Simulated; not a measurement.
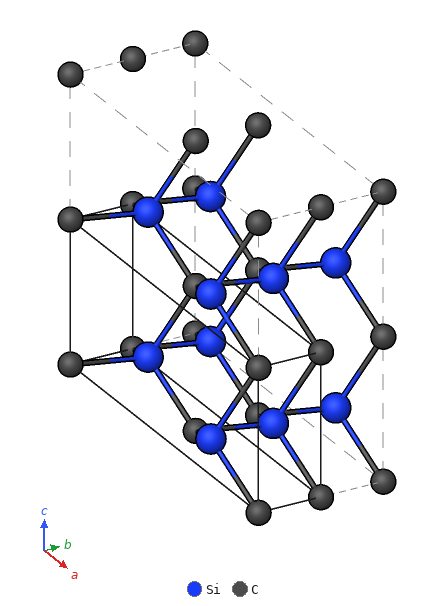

The figure gives a ball-and-stick picture of the atoms, viewed slightly off an axis. A block of 1×2×2 cells is shown, with one conventional unit cell in solid outline. Cell: a = 5.321 Å, b = 3.282 Å, c = 3.119 Å, α = 90.00°, β = 124.19°, γ = 90.00°.

- The structure is one of SiC.
- It takes space group Cm (No. 8) on a base-centred monoclinic lattice.
- In the cell are 2 Si, 2 C, which makes 2 formula units.
- The neighbours of Si are four C in a tetrahedral arrangement at about 1.9 to 2.0 Å. Around each C lie four Si in a tetrahedral arrangement at about 1.9 to 2.0 Å.
- The bonds build a three-dimensional framework.

It goes back to a structure based on an entry of the Materials Project. The cell was then strained or its atoms displaced on purpose. It was run through an electronic-structure code as a DFT input.

At this level of theory the cell isn't at rest (stretched, at -13 GPa), so its distances can differ from those at equilibrium, the more so the softer the solid.

Time and hardware: the PBE single point behind this (10 atoms in its input) took 18 s (wall time) on 8 threads of Intel Xeon Platinum 8488C (Sapphire Rapids), with a peak memory of 0.7 GiB. The host was shared, and the program was a development build.
